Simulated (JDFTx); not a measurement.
Geometry relaxation, with input and output: InBi (part 1 of 3)

System: InBi (P4/nmm, 4 atoms in the cell).
Method: Kohn-Sham DFT of a periodic cell, LDA, PseudoDojo-SR-LDA-0.4.1-standard, no spin polarisation (JDFTx 1.7.0 (patched build)).

The structure derives from an entry of the Crystallography Open Database.

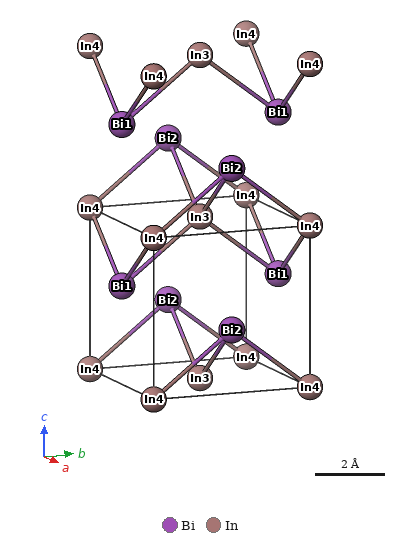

Fig. 1: The starting structure (ball-and-stick view of the cell of the calculation, repeated 1 × 1 × 2, seen slightly off an axis; atoms are numbered from 1 in the order of the input). An atom can appear more than once, as a periodic image. Near neighbours in the periodic cell (some may lie outside the picture): Bi has 4 In at 3.12 Å; In has 4 Bi at 3.12 Å.

**Input file**
```
include InBi.lattice
coords-type Lattice
include InBi.ionpos

ion-species pseudo/Bi.upf
ion-species pseudo/In.upf
elec-cutoff 35 280
elec-ex-corr lda-PW
kpoint-folding 3 3 3
elec-smearing Fermi 0.0018374661
elec-n-bands 37
electronic-SCF nIterations 100 energyDiffThreshold 1e-09
electronic-minimize nIterations 30 energyDiffThreshold 1e-7
forces-output-coords Cartesian
lattice-minimize nIterations 40 energyDiffThreshold 1e-6

dump-name run.$VAR
dump End Ecomponents EigStats BandEigs Kpoints Forces Stress ElecDensity Dtot KEdensity
```

**File InBi.lattice**
```
lattice \
    9.3709628794     0.0000000000     0.0000000000 \
    0.0000000000     9.3709628794     0.0000000000 \
    0.0000000000     0.0000000000     9.1455185527
```

**File InBi.ionpos**
```
ion Bi     0.5000000000     0.0000000000     0.6082000000 1
ion Bi     0.0000000000     0.5000000000     0.3918000000 1
ion In     0.5000000000     0.5000000000     0.0000000000 1
ion In     0.0000000000     0.0000000000     0.0000000000 1
```

Run on 1 thread of Intel Xeon (Granite Rapids), 16 GiB of memory available, shared host.

Launch command:
```bash
jdftx -c 1 -i InBi.in -o InBi.out
```

**The program's output**
```
*************** JDFTx 1.7.0 (patched build) ***************

Input parsed successfully to the following command list (including defaults):
[... the input with its defaults ...]

---------- Setting up symmetries ----------

Found 16 point-group symmetries of the bravais lattice
Found 16 space-group symmetries with basis
Applied RMS atom displacement 0 bohrs to make symmetries exact.

---------- Initializing the Grid ----------
R =
[      9.37096            0            0  ]
[            0      9.37096            0  ]
[            0            0      9.14552  ]
unit cell volume = 803.113
G =
[   0.670495          0          0  ]
[          0   0.670495          0  ]
[          0          0   0.687023  ]
Minimum fftbox size, Smin = [  72  72  72  ]
Chosen fftbox size, S = [  72  72  72  ]

---------- Initializing tighter grid for wavefunction operations ----------
R =
[      9.37096            0            0  ]
[            0      9.37096            0  ]
[            0            0      9.14552  ]
unit cell volume = 803.113
G =
[   0.670495          0          0  ]
[          0   0.670495          0  ]
[          0          0   0.687023  ]
Minimum fftbox size, Smin = [  52  52  52  ]
Chosen fftbox size, S = [  54  54  54  ]

---------- Exchange Correlation functional ----------
Initalized Slater LDA exchange.
Initalized Perdew-Wang LDA correlation.

---------- Setting up pseudopotentials ----------
Width of ionic core gaussian charges (only for fluid interactions / plotting) set to 0

Reading pseudopotential file 'pseudo/Bi.upf':
  'Bi' pseudopotential, 'SLA  PW   NOGX NOGC' functional
  Generated using ONCVPSP code by D. R. Hamann
  15 valence electrons, 3 orbitals, 6 projectors, 1001 radial grid points, with lMax = 2
    5D    l: 2   occupation: 10.0   eigenvalue: -0.999159
    6S    l: 0   occupation:  2.0   eigenvalue: -0.542357
    6P    l: 1   occupation:  3.0   eigenvalue: -0.175243
  Core radius for overlap checks: 2.36 bohrs.

Reading pseudopotential file 'pseudo/In.upf':
  'In' pseudopotential, 'SLA  PW   NOGX NOGC' functional
  Generated using ONCVPSP code by D. R. Hamann
  13 valence electrons, 3 orbitals, 6 projectors, 1001 radial grid points, with lMax = 2
    4D    l: 2   occupation: 10.0   eigenvalue: -0.687856
    5S    l: 0   occupation:  2.0   eigenvalue: -0.311709
    5P    l: 1   occupation:  1.0   eigenvalue: -0.099150
  Core radius for overlap checks: 2.17 bohrs.

Initialized 2 species with 4 total atoms.

Folded 1 k-points by 3x3x3 to 27 k-points.

---------- Setting up k-points, bands, fillings ----------
Reduced to 6 k-points under symmetry.
Computing the number of bands and number of electrons
Calculating initial fillings.
nElectrons:  56.000000   nBands: 37   nStates: 6

----- Setting up reduced wavefunction bases (one per k-point) -----
average nbasis = 7946.556 , ideal nbasis = 7942.786

---------- Setting up ewald sum ----------
Optimum gaussian width for ewald sums = 2.943240 bohr.
Real space sum over 891 unit cells with max indices [  4  4  5  ]
Reciprocal space sum over 2197 terms with max indices [  6  6  6  ]

---------- Allocating electronic variables ----------
Initializing wave functions:  linear combination of atomic orbitals
Note: number of bands (37) exceeds available atomic orbitals (36)
Bi pseudo-atom occupations:   s ( 2 )  p ( 3 )  d ( 10 )
In pseudo-atom occupations:   s ( 2 )  p ( 1 )  d ( 10 )
	FillingsUpdate:  mu: +0.377291167  nElectrons: 56.000000
LCAOMinimize: Iter:   0  F: -256.3674024134645606  |grad|_K:  1.075e-03  alpha:  1.000e+00
	FillingsUpdate:  mu: +0.375929072  nElectrons: 56.000000
LCAOMinimize: Iter:   1  F: -256.3693973002659163  |grad|_K:  9.199e-05  alpha:  4.240e-01  linmin:  1.543e-02  cgtest: -7.221e-02
	FillingsUpdate:  mu: +0.375878630  nElectrons: 56.000000
LCAOMinimize: Iter:   2  F: -256.3694237159094200  |grad|_K:  1.119e-05  alpha:  7.679e-01  linmin: -6.946e-03  cgtest:  1.283e-01
LCAOMinimize: Encountered beta<0, resetting CG.
	FillingsUpdate:  mu: +0.375886206  nElectrons: 56.000000
LCAOMinimize: Iter:   3  F: -256.3694240358473735  |grad|_K:  3.791e-06  alpha:  6.221e-01  linmin:  1.172e-04  cgtest: -2.532e-03
	FillingsUpdate:  mu: +0.375882896  nElectrons: 56.000000
LCAOMinimize: Iter:   4  F: -256.3694240695068061  |grad|_K:  6.801e-07  alpha:  5.703e-01  linmin:  1.070e-04  cgtest:  5.410e-03
LCAOMinimize: Converged (|Delta F|<1.000000e-06 for 2 iters).

--------- Lattice Minimization ---------

-------- Electronic minimization -----------
Will mix electronic density at each iteration.
	FillingsUpdate:  mu: +0.375882896  nElectrons: 56.000000
	FillingsUpdate:  mu: +0.365377091  nElectrons: 56.000000
SCF: Cycle:  0   F: -256.438924639350262   dF: -6.950e-02   |Residual|: 4.557e-02   |deigs|: 4.047e-02
	FillingsUpdate:  mu: +0.364213110  nElectrons: 56.000000
SCF: Cycle:  1   F: -256.443413520450463   dF: -4.489e-03   |Residual|: 1.870e-02   |deigs|: 6.149e-03
	FillingsUpdate:  mu: +0.363664354  nElectrons: 56.000000
SCF: Cycle:  2   F: -256.444029753369591   dF: -6.162e-04   |Residual|: 7.332e-03   |deigs|: 3.245e-03
	FillingsUpdate:  mu: +0.363639677  nElectrons: 56.000000
SCF: Cycle:  3   F: -256.444045771333890   dF: -1.602e-05   |Residual|: 1.973e-03   |deigs|: 2.781e-04
	FillingsUpdate:  mu: +0.363610007  nElectrons: 56.000000
SCF: Cycle:  4   F: -256.444050791959910   dF: -5.021e-06   |Residual|: 4.196e-04   |deigs|: 1.849e-04
	FillingsUpdate:  mu: +0.363622639  nElectrons: 56.000000
SCF: Cycle:  5   F: -256.444052397454357   dF: -1.605e-06   |Residual|: 1.348e-04   |deigs|: 1.000e-04
	FillingsUpdate:  mu: +0.363625324  nElectrons: 56.000000
SCF: Cycle:  6   F: -256.444053358745066   dF: -9.613e-07   |Residual|: 6.191e-05   |deigs|: 4.328e-05
	FillingsUpdate:  mu: +0.363625938  nElectrons: 56.000000
SCF: Cycle:  7   F: -256.444053804353814   dF: -4.456e-07   |Residual|: 3.195e-05   |deigs|: 2.777e-05
	FillingsUpdate:  mu: +0.363625720  nElectrons: 56.000000
SCF: Cycle:  8   F: -256.444053982263938   dF: -1.779e-07   |Residual|: 1.295e-05   |deigs|: 2.508e-05
	FillingsUpdate:  mu: +0.363626006  nElectrons: 56.000000
SCF: Cycle:  9   F: -256.444054086411143   dF: -1.041e-07   |Residual|: 3.648e-06   |deigs|: 2.571e-05
	FillingsUpdate:  mu: +0.363626053  nElectrons: 56.000000
SCF: Cycle: 10   F: -256.444054130552388   dF: -4.414e-08   |Residual|: 2.467e-06   |deigs|: 1.747e-05
	FillingsUpdate:  mu: +0.363626033  nElectrons: 56.000000
SCF: Cycle: 11   F: -256.444054148007183   dF: -1.745e-08   |Residual|: 2.261e-06   |deigs|: 7.734e-06
	FillingsUpdate:  mu: +0.363626017  nElectrons: 56.000000
SCF: Cycle: 12   F: -256.444054158921290   dF: -1.091e-08   |Residual|: 1.251e-06   |deigs|: 9.645e-06
	FillingsUpdate:  mu: +0.363625988  nElectrons: 56.000000
SCF: Cycle: 13   F: -256.444054162560406   dF: -3.639e-09   |Residual|: 1.197e-06   |deigs|: 6.100e-06
	FillingsUpdate:  mu: +0.363626007  nElectrons: 56.000000
SCF: Cycle: 14   F: -256.444054164643376   dF: -2.083e-09   |Residual|: 7.366e-07   |deigs|: 8.393e-06
	FillingsUpdate:  mu: +0.363626007  nElectrons: 56.000000
SCF: Cycle: 15   F: -256.444054165274167   dF: -6.308e-10   |Residual|: 6.967e-07   |deigs|: 4.425e-06
	FillingsUpdate:  mu: +0.363626007  nElectrons: 56.000000
SCF: Cycle: 16   F: -256.444054165709304   dF: -4.351e-10   |Residual|: 8.298e-07   |deigs|: 4.636e-06
SCF: Converged (|Delta E|<1.000000e-09 for 2 iters).

Setting wave functions to eigenvectors of Hamiltonian
# Lattice vectors:
R =
[      9.37096            0            0  ]
[            0      9.37096            0  ]
[            0            0      9.14552  ]
unit cell volume = 803.113

# Strain tensor in Cartesian coordinates:
[            0            0            0  ]
[            0            0            0  ]
[            0            0            0  ]

# Stress tensor in Cartesian coordinates [Eh/a0^3]:
[  4.92488e-05            0            0  ]
[            0  4.92488e-05            0  ]
[            0            0  0.000137328  ]

# Ionic positions in lattice coordinates:
ion Bi   0.500000000000000   0.000000000000000   0.608200000000000 1
ion Bi   0.000000000000000   0.500000000000000   0.391800000000000 1
ion In   0.500000000000000   0.500000000000000   0.000000000000000 1
ion In   0.000000000000000   0.000000000000000   0.000000000000000 1

# Forces in Cartesian coordinates:
force Bi  -0.000000000000000   0.000000000000000   0.005142622189336 1
force Bi   0.000000000000000   0.000000000000000  -0.005142622189335 1
force In   0.000000000000000   0.000000000000000  -0.000000000000000 1
force In   0.000000000000000   0.000000000000000  -0.000000000000000 1

# Energy components:
   Eewald =     -191.9597880945119641
       EH =       61.2022039360583108
     Eloc =     -184.9947567112504601
      Enl =      -59.6939563768012817
      Exc =      -82.2250538700887859
 Exc_core =       39.8953982432616741
       KE =      161.3331114973995852
-------------------------------------
     Etot =     -256.4428413759328578
       TS =        0.0012127897764612
-------------------------------------
        F =     -256.4440541657093036

LatticeMinimize: Iter:   0  F: -256.444054165709304  |grad|_K:  1.516e-02

#--- Lowdin population analysis ---
# oxidation-state Bi +0.140 +0.140
# oxidation-state In -0.099 -0.099

-------- Electronic minimization -----------
Will mix electronic density at each iteration.
	FillingsUpdate:  mu: +0.363626007  nElectrons: 56.000000
	FillingsUpdate:  mu: +0.364725592  nElectrons: 56.000000
SCF: Cycle:  0   F: -256.444277931017552   dF: -1.608e-05   |Residual|: 5.208e-04   |deigs|: 9.873e-06
	FillingsUpdate:  mu: +0.364719145  nElectrons: 56.000000
SCF: Cycle:  1   F: -256.444278619749582   dF: -6.887e-07   |Residual|: 2.363e-04   |deigs|: 4.936e-05
	FillingsUpdate:  mu: +0.364715847  nElectrons: 56.000000
SCF: Cycle:  2   F: -256.444278748314048   dF: -1.286e-07   |Residual|: 8.637e-05   |deigs|: 3.587e-05
	FillingsUpdate:  mu: +0.364716372  nElectrons: 56.000000
SCF: Cycle:  3   F: -256.444278756764163   dF: -8.450e-09   |Residual|: 3.813e-05   |deigs|: 2.891e-06
	FillingsUpdate:  mu: +0.364716749  nElectrons: 56.000000
SCF: Cycle:  4   F: -256.444278759277893   dF: -2.514e-09   |Residual|: 9.542e-06   |deigs|: 2.737e-06
	FillingsUpdate:  mu: +0.364716832  nElectrons: 56.000000
SCF: Cycle:  5   F: -256.444278759994063   dF: -7.162e-10   |Residual|: 5.544e-06   |deigs|: 2.472e-06
	FillingsUpdate:  mu: +0.364716985  nElectrons: 56.000000
SCF: Cycle:  6   F: -256.444278760337738   dF: -3.437e-10   |Residual|: 1.455e-06   |deigs|: 7.429e-06
SCF: Converged (|Delta E|<1.000000e-09 for 2 iters).

Setting wave functions to eigenvectors of Hamiltonian
LatticeMinimize: 	Wolfe criterion not satisfied: alpha: 1  (E-E0)/|gdotd0|: -0.976969  gdotd/gdotd0: 0.952777 (taking cubic step)

-------- Electronic minimization -----------
Will mix electronic density at each iteration.
	FillingsUpdate:  mu: +0.364716985  nElectrons: 56.000000
	FillingsUpdate:  mu: +0.366932737  nElectrons: 56.000000
SCF: Cycle:  0   F: -256.444692278882712   dF: -6.488e-05   |Residual|: 1.036e-03   |deigs|: 2.950e-05
	FillingsUpdate:  mu: +0.366919155  nElectrons: 56.000000
SCF: Cycle:  1   F: -256.444694835452424   dF: -2.557e-06   |Residual|: 4.749e-04   |deigs|: 9.901e-05
	FillingsUpdate:  mu: +0.366912543  nElectrons: 56.000000
SCF: Cycle:  2   F: -256.444695352261476   dF: -5.168e-07   |Residual|: 1.732e-04   |deigs|: 7.183e-05
	FillingsUpdate:  mu: +0.366913651  nElectrons: 56.000000
SCF: Cycle:  3   F: -256.444695384479246   dF: -3.222e-08   |Residual|: 7.603e-05   |deigs|: 3.745e-06
	FillingsUpdate:  mu: +0.366914351  nElectrons: 56.000000
SCF: Cycle:  4   F: -256.444695394338964   dF: -9.860e-09   |Residual|: 1.904e-05   |deigs|: 3.776e-06
	FillingsUpdate:  mu: +0.366914484  nElectrons: 56.000000
SCF: Cycle:  5   F: -256.444695397169824   dF: -2.831e-09   |Residual|: 1.091e-05   |deigs|: 2.886e-06
	FillingsUpdate:  mu: +0.366914764  nElectrons: 56.000000
SCF: Cycle:  6   F: -256.444695398783551   dF: -1.614e-09   |Residual|: 3.252e-06   |deigs|: 1.197e-05
	FillingsUpdate:  mu: +0.366914793  nElectrons: 56.000000
SCF: Cycle:  7   F: -256.444695399050374   dF: -2.668e-10   |Residual|: 2.172e-06   |deigs|: 6.380e-06
	FillingsUpdate:  mu: +0.366914757  nElectrons: 56.000000
SCF: Cycle:  8   F: -256.444695399232103   dF: -1.817e-10   |Residual|: 4.788e-07   |deigs|: 8.372e-06
SCF: Converged (|Delta E|<1.000000e-09 for 2 iters).

Setting wave functions to eigenvectors of Hamiltonian
# Lattice vectors:
R =
[       9.3581            0            0  ]
[            0       9.3581            0  ]
[            0            0      9.11053  ]
unit cell volume = 797.845

# Strain tensor in Cartesian coordinates:
[  -0.00137291            0            0  ]
[            0  -0.00137291            0  ]
[            0            0  -0.00382621  ]

# Stress tensor in Cartesian coordinates [Eh/a0^3]:
[  4.01708e-05            0            0  ]
[            0  4.01708e-05            0  ]
[            0            0  0.000121716  ]

# Ionic positions in lattice coordinates:
ion Bi   0.500000000000000   0.000000000000000   0.609888369255571 1
ion Bi   0.000000000000000   0.500000000000000   0.390111630744429 1
ion In   0.500000000000000   0.500000000000000   0.000000000000000 1
ion In   0.000000000000000   0.000000000000000   0.000000000000000 1

# Forces in Cartesian coordinates:
force Bi   0.000000000000000   0.000000000000000   0.004262971033410 1
force Bi   0.000000000000000  -0.000000000000000  -0.004262971033410 1
force In  -0.000000000000000  -0.000000000000000  -0.000000000000000 1
force In  -0.000000000000000  -0.000000000000000  -0.000000000000000 1

# Energy components:
   Eewald =     -192.3210194840275449
       EH =       61.0241580350905437
     Eloc =     -184.4621793993581491
      Enl =      -59.6874045897826520
      Exc =      -82.2333519901051631
 Exc_core =       39.8953983023669849
       KE =      161.3408843715730256
-------------------------------------
     Etot =     -256.4435147542429831
       TS =        0.0011806449890931
-------------------------------------
        F =     -256.4446953992321028

LatticeMinimize: Iter:   1  F: -256.444695399232103  |grad|_K:  1.301e-02  alpha:  3.000e+00  linmin: -2.478e-01

#--- Lowdin population analysis ---
# oxidation-state Bi +0.140 +0.140
# oxidation-state In -0.098 -0.098

-------- Electronic minimization -----------
Will mix electronic density at each iteration.
	FillingsUpdate:  mu: +0.366914757  nElectrons: 56.000000
	FillingsUpdate:  mu: +0.392772634  nElectrons: 56.000000
SCF: Cycle:  0   F: -256.158348238052497   dF: -7.909e-01   |Residual|: 4.385e-01   |deigs|: 3.311e-02
	FillingsUpdate:  mu: +0.382431582  nElectrons: 56.000000
SCF: Cycle:  1   F: -256.425235738327956   dF: -2.669e-01   |Residual|: 1.325e-01   |deigs|: 8.365e-03
	FillingsUpdate:  mu: +0.381805667  nElectrons: 56.000000
SCF: Cycle:  2   F: -256.446085899701188   dF: -2.085e-02   |Residual|: 4.110e-02   |deigs|: 2.704e-03
	FillingsUpdate:  mu: +0.382489531  nElectrons: 56.000000
SCF: Cycle:  3   F: -256.446263606593959   dF: -1.777e-04   |Residual|: 8.280e-03   |deigs|: 1.326e-03
	FillingsUpdate:  mu: +0.382554054  nElectrons: 56.000000
SCF: Cycle:  4   F: -256.446360506626775   dF: -9.690e-05   |Residual|: 2.146e-03   |deigs|: 2.626e-04
	FillingsUpdate:  mu: +0.382564381  nElectrons: 56.000000
SCF: Cycle:  5   F: -256.446359943765401   dF: +5.629e-07   |Residual|: 1.560e-03   |deigs|: 1.905e-04
	FillingsUpdate:  mu: +0.382583772  nElectrons: 56.000000
SCF: Cycle:  6   F: -256.446362380573817   dF: -2.437e-06   |Residual|: 2.117e-04   |deigs|: 6.209e-05
	FillingsUpdate:  mu: +0.382587271  nElectrons: 56.000000
SCF: Cycle:  7   F: -256.446362506492051   dF: -1.259e-07   |Residual|: 1.233e-04   |deigs|: 2.188e-05
	FillingsUpdate:  mu: +0.382588828  nElectrons: 56.000000
SCF: Cycle:  8   F: -256.446362533492561   dF: -2.700e-08   |Residual|: 7.431e-05   |deigs|: 1.479e-05
	FillingsUpdate:  mu: +0.382588230  nElectrons: 56.000000
SCF: Cycle:  9   F: -256.446362551010225   dF: -1.752e-08   |Residual|: 1.531e-05   |deigs|: 7.687e-06
	FillingsUpdate:  mu: +0.382588349  nElectrons: 56.000000
SCF: Cycle: 10   F: -256.446362553845177   dF: -2.835e-09   |Residual|: 1.206e-05   |deigs|: 4.868e-06
	FillingsUpdate:  mu: +0.382588240  nElectrons: 56.000000
SCF: Cycle: 11   F: -256.446362555856467   dF: -2.011e-09   |Residual|: 2.754e-06   |deigs|: 4.238e-06
	FillingsUpdate:  mu: +0.382588248  nElectrons: 56.000000
SCF: Cycle: 12   F: -256.446362556552742   dF: -6.963e-10   |Residual|: 1.823e-06   |deigs|: 4.207e-06
	FillingsUpdate:  mu: +0.382588226  nElectrons: 56.000000
SCF: Cycle: 13   F: -256.446362556887834   dF: -3.351e-10   |Residual|: 4.927e-07   |deigs|: 4.390e-06
SCF: Converged (|Delta E|<1.000000e-09 for 2 iters).

Setting wave functions to eigenvectors of Hamiltonian
# Lattice vectors:
R =
[      9.30754            0            0  ]
[            0      9.30754            0  ]
[            0            0      8.93379  ]
unit cell volume = 773.936

# Strain tensor in Cartesian coordinates:
[  -0.00676854            0            0  ]
[            0  -0.00676854            0  ]
[            0            0   -0.0231508  ]

# Stress tensor in Cartesian coordinates [Eh/a0^3]:
[  -8.1072e-06            0            0  ]
[            0  -8.1072e-06            0  ]
[            0            0  4.19835e-05  ]

# Ionic positions in lattice coordinates:
ion Bi   0.500000000000000   0.000000000000000   0.617059230491157 1
ion Bi   0.000000000000000   0.500000000000000   0.382940769508843 1
ion In   0.500000000000000   0.500000000000000   0.000000000000000 1
ion In   0.000000000000000   0.000000000000000   0.000000000000000 1

# Forces in Cartesian coordinates:
force Bi   0.000000000000000  -0.000000000000000  -0.000780040293762 1
force Bi   0.000000000000000  -0.000000000000000   0.000780040293762 1
force In   0.000000000000000   0.000000000000000  -0.000000000000000 1
force In   0.000000000000000   0.000000000000000   0.000000000000000 1
```
